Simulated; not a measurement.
## Al16Ga8HN23: geometry relaxation (part 1 of 3)

The run: geometry relaxation of Al16Ga8HN23 (defect cell, 48 atoms in the cell). Method and program: DFT PBE, scalar-relativistic, plane waves, PAW, spin-polarised.

The structure derives from a Materials Project entry.

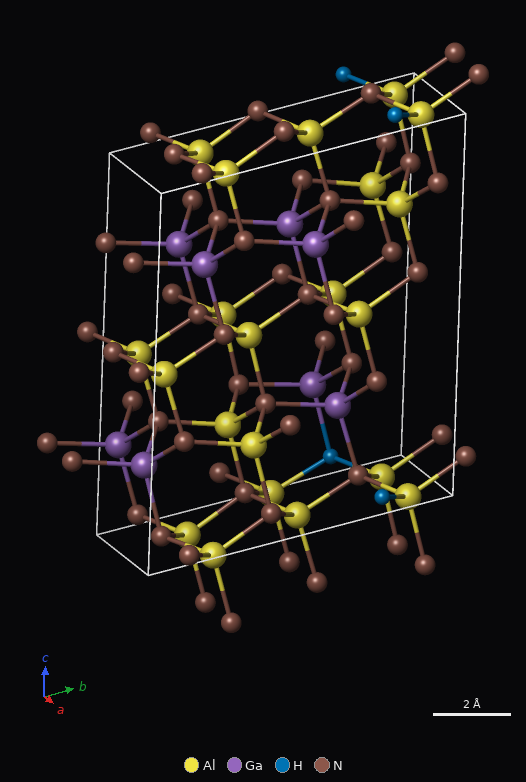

The starting structure (ball-and-stick view of the cell of the calculation, seen slightly off an axis; bonded neighbours outside the cell are drawn too). An atom can appear more than once, as a periodic image.

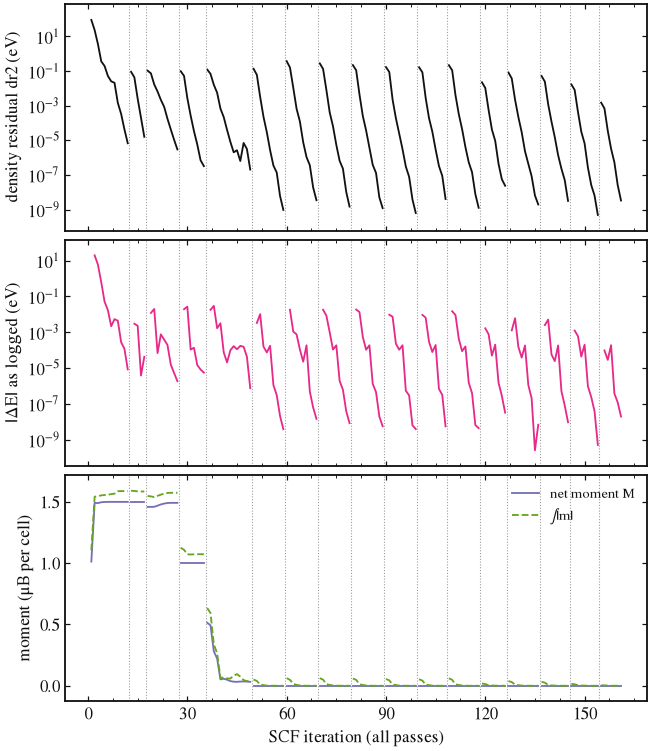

Convergence of the self-consistent field: density residual dr2, size of the energy change and magnetic moment against the SCF iteration. The dotted lines part the SCF passes of the relaxation: geometry steps, rejected trials and re-solves on a re-selected basis. The 17 passes take 5 to 14 iterations each, 161 in all. The net moment goes from 1.0 to 0.0 μB per cell, and ∫|m| falls to zero.

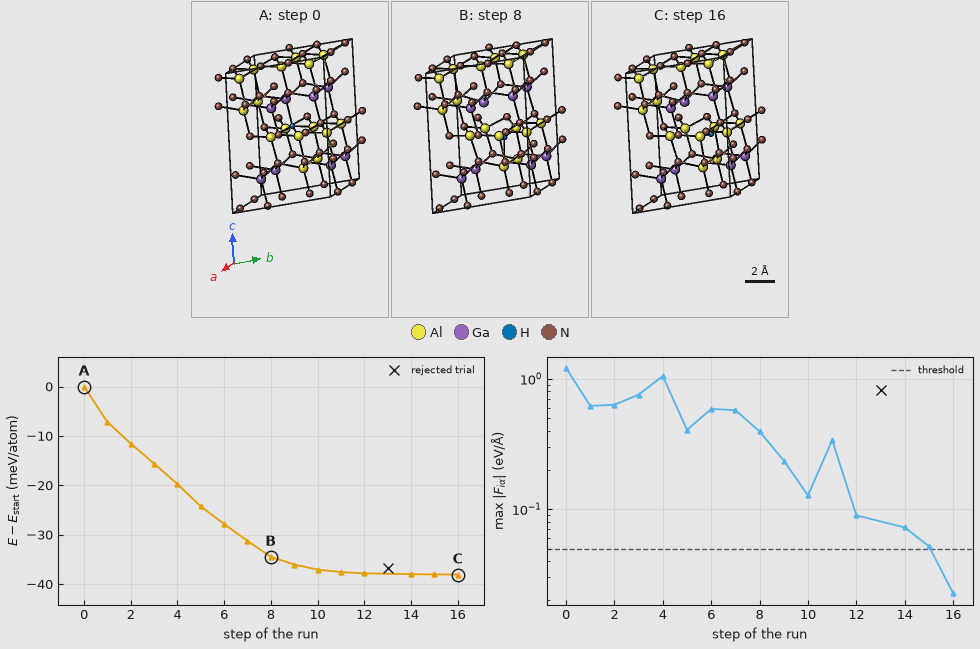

Frames of the relaxation (ball-and-stick view of the cell of the calculation (origin shifted), with bonded neighbours outside it, seen slightly off an axis) above the curves, on which the letters mark them (the first geometry is step 0 here and step 1 in the log).

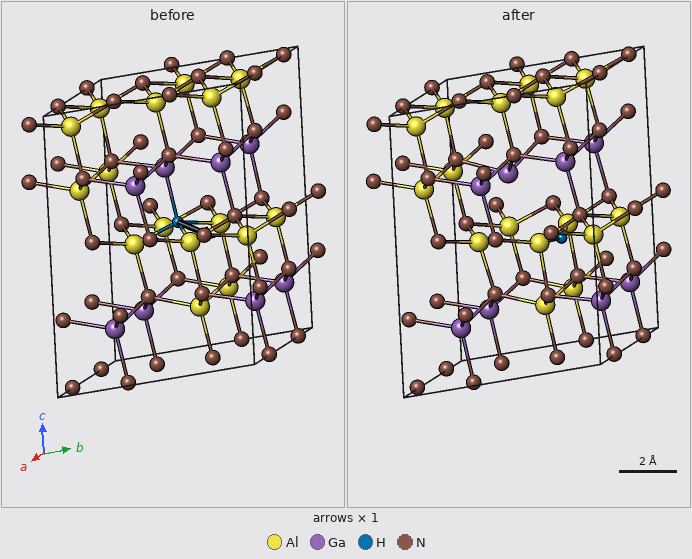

Before (left) and after (right) the relaxation, at one scale (ball-and-stick view of the cell of the calculation (origin shifted), with bonded neighbours outside it, seen slightly off an axis). The black arrows give the displacements, at true length. The largest move is that of H25, 1.48 Å. Largest moves by element: H 1.48 Å, Ga 0.25 Å, N 0.12 Å, Al 0.12 Å. The cell doesn't change. Among the contacts that change: Al9–H25 1.856 → 3.105 Å, Ga17–H25 1.993 → 2.950 Å, Al15–H25 1.925 → 1.628 Å, Al16–H25 1.916 → 1.639 Å. Among the angles that change: Al15–H25–Al16 112.0° → 157.2°, H25–Al16–N26 111.1° → 156.0°, H25–Al15–N26 112.6° → 152.7°. The energy falls by 38.0 meV per atom in 16 geometry steps. Largest force component: 1.2 eV/Å at the start, 0.023 eV/Å at the end. The line search rejected the trial step at point 13 (counted from 0) and went back. (Atoms are counted from 1 in the order of the input.)

These pictures come from the run below.

Input
```yaml
crystal:
  lattice:
    - [1.0e-06, -6.264317, -1.0e-06]
    - [-3.843322, -1.566079, -7.167839]
    - [7.635524, -1.566079, -7.167839]
  atoms:
    - { symbol: Al, position: [0.0885134267, 0.8600395296, 0.7442638548] }
    - { symbol: Al, position: [0.347322, 0.361258, 0.249453] }
    - { symbol: Al, position: [0.597322, 0.861258, 0.749453] }
    - { symbol: Al, position: [0.847322, 0.361258, 0.249453] }
    - { symbol: Al, position: [0.19416, 0.722752, 0.500609] }
    - { symbol: Al, position: [0.44416, 0.222752, 0.000609] }
    - { symbol: Al, position: [0.69416, 0.722752, 0.500609] }
    - { symbol: Al, position: [0.94416, 0.222752, 0.000609] }
    - { symbol: Al, position: [0.1124281315, 0.5531000706, 0.0052723327], spin: 0.5 }
    - { symbol: Al, position: [0.611101, 0.554865, 0.000732] }
    - { symbol: Al, position: [0.361101, 0.054865, 0.500732] }
    - { symbol: Al, position: [0.861101, 0.054865, 0.500732] }
    - { symbol: Al, position: [0.028329, 0.389279, 0.497406] }
    - { symbol: Al, position: [0.528329, 0.389279, 0.497406] }
    - { symbol: Al, position: [0.2849809203, 0.8877254675, 0.9965266976], spin: 0.5 }
    - { symbol: Al, position: [0.7757824012, 0.8912903828, 0.9963203235], spin: 0.5 }
    - { symbol: Ga, position: [0.0145807726, 0.6966576151, 0.2487761722], spin: 0.5 }
    - { symbol: Ga, position: [0.514455, 0.693737, 0.248442] }
    - { symbol: Ga, position: [0.264455, 0.193737, 0.748442] }
    - { symbol: Ga, position: [0.764455, 0.193737, 0.748442] }
    - { symbol: Ga, position: [0.180412, 0.029604, 0.248747] }
    - { symbol: Ga, position: [0.680412, 0.029604, 0.248747] }
    - { symbol: Ga, position: [0.430412, 0.529604, 0.748747] }
    - { symbol: Ga, position: [0.930412, 0.529604, 0.748747] }
    - { symbol: H, position: [0.0470840369, 0.7583483624, 0.0518379471], spin: 0.5 }
    - { symbol: "N", position: [0.5461744102, 0.763964298, 0.0543033322] }
    - { symbol: "N", position: [0.296299, 0.259976, 0.554829] }
    - { symbol: "N", position: [0.796299, 0.259976, 0.554829] }
    - { symbol: "N", position: [0.2115556241, 0.0961931493, 0.0552546804] }
    - { symbol: "N", position: [0.7170279412, 0.088606275, 0.05426347] }
    - { symbol: "N", position: [0.463217, 0.592221, 0.554912] }
    - { symbol: "N", position: [0.963217, 0.592221, 0.554912] }
    - { symbol: "N", position: [0.128724, 0.924308, 0.560796] }
    - { symbol: "N", position: [0.3728936928, 0.421157619, 0.0614193644] }
    - { symbol: "N", position: [0.628724, 0.924308, 0.560796] }
    - { symbol: "N", position: [0.8742265997, 0.422482324, 0.0607557187] }
    - { symbol: "N", position: [0.2280538152, 0.7860095969, 0.3095688312] }
    - { symbol: "N", position: [0.7153163051, 0.7852572484, 0.3132884334] }
    - { symbol: "N", position: [0.475312, 0.284584, 0.814169] }
    - { symbol: "N", position: [0.975312, 0.284584, 0.814169] }
    - { symbol: "N", position: [0.1353693235, 0.6179125603, 0.8141727387] }
    - { symbol: "N", position: [0.390922, 0.123115, 0.313196] }
    - { symbol: "N", position: [0.640922, 0.623115, 0.813196] }
    - { symbol: "N", position: [0.890922, 0.123115, 0.313196] }
    - { symbol: "N", position: [0.0585141657, 0.4437016723, 0.3067635124] }
    - { symbol: "N", position: [0.560948, 0.446534, 0.309674] }
    - { symbol: "N", position: [0.3123089649, 0.9430564047, 0.8097114269] }
    - { symbol: "N", position: [0.8122078847, 0.948888651, 0.8092205537] }
magnetization:
  spin_polarized: true
basis:
  ecutwfc: 420
  fft_grid_basis: typed
kpoints:
  mp_grid: { grid: [2, 2, 1] }
hamiltonian:
  xc: pbe
  pseudopotentials: { kind: paw }
scf:
  occupations: { method: gaussian, width: 0.05 }
output:
  forces: true
  stress: false
  eigenvalues: false
  bader: false
  write_density: false
  volumetric_format: npy
  populations: true
relax:
  adjacent_minimum: "off"
  max_steps: 30
  f_tol: 0.05
```

Run as:
```bash
dft run input.yaml --threads 4 --pin off --max-ram 10240MiB --backend cpu --events-out ev --progress --plain --runs-dir out
```

Log
```
settings of this run that can trade accuracy for cost: output.eigenvalues: false. Do not mix this run's numbers with those of runs without the same settings; the input reference describes each key
Engine: dft, x86_64-unknown-linux-gnu
Pseudopotentials: kind: paw
Pseudopotential: Al, paw, valence charge 3, recommended cutoff 420 eV (normal), Al.paw
Pseudopotential: Ga, paw, valence charge 13, recommended cutoff 420 eV (normal), Ga.paw
Pseudopotential: H, paw, valence charge 1, recommended cutoff 420 eV (normal), H.paw
Pseudopotential: N, paw, valence charge 5, recommended cutoff 420 eV (normal), N.paw
Functional definition: PBE
  parameter kappa = 0.804
  parameter beta = 0.06672455060314922
  exchange = pbe_x(kappa = kappa, mu = beta*pi^2/3)
  correlation = pbe_c(beta = beta)
Crystal: 48 atoms, lattice volume = 515.419 Å³
Basis set: ecut = 420 eV, 10085 PW (Γ), exchange–correlation on 90×120×144 points (8 copies of the dense FFT grid, shifted against one another)
Bands: 184, of which v1, the nominal top of the filled ones, is band 134 counted from 1 (133 counted from 0)
Symmetry: 1 space group operations
Space group: P1 (ITA 1), of the structure as read, at distance tolerance 8.0e-5 Å
Magnetic group: BNS 1.1 (UNI 1), of the structure as read, at distance tolerance 8.0e-5 Å
k-points: 4
Non-local potential: Al, projectors of the file, l = 0: 2, l = 1: 2, l = 2: 1
Non-local potential: Ga, projectors of the file, l = 0: 2, l = 1: 2, l = 2: 3, l = 3: 1
Non-local potential: H, projectors of the file, l = 0: 2, l = 1: 1
Non-local potential: N, projectors of the file, l = 0: 2, l = 1: 2, l = 2: 1
PAW form: soft (Blöchl's): semilocal exchange-correlation on the pseudo side does not see the compensation charge
PAW one-centre angular grid: Al, 110 points (default); XC on 64 Gauss nodes
PAW one-centre angular grid: Ga, 590 points (default); XC on 64 Gauss nodes
PAW one-centre angular grid: H, 110 points (default); XC on 64 Gauss nodes
PAW one-centre angular grid: N, 110 points (default); XC on 64 Gauss nodes
Initial density: superposition of atomic densities (chi_scale 0.1, normalization cell, long waves kept (reshape's long-wave potential 0.38 eV rms))
Starting moments: Σ|m| = 2.5 μB on 5 of 48 sites
Initial wavefunctions: pseudopotential atomic-orbital guess
Functional: x = pbe(κ = 0.804, μ = 0.2195149727645171), c = pbe(β = 0.06672455060314922)
```

Run time: the run behind this (48 atoms in its input) took 2.6 min of wall time on 4 threads of Intel Xeon Platinum 8488C (Sapphire Rapids), with a peak memory of 2.3 GiB. The host was shared, so the time is rough. The program was a development build.
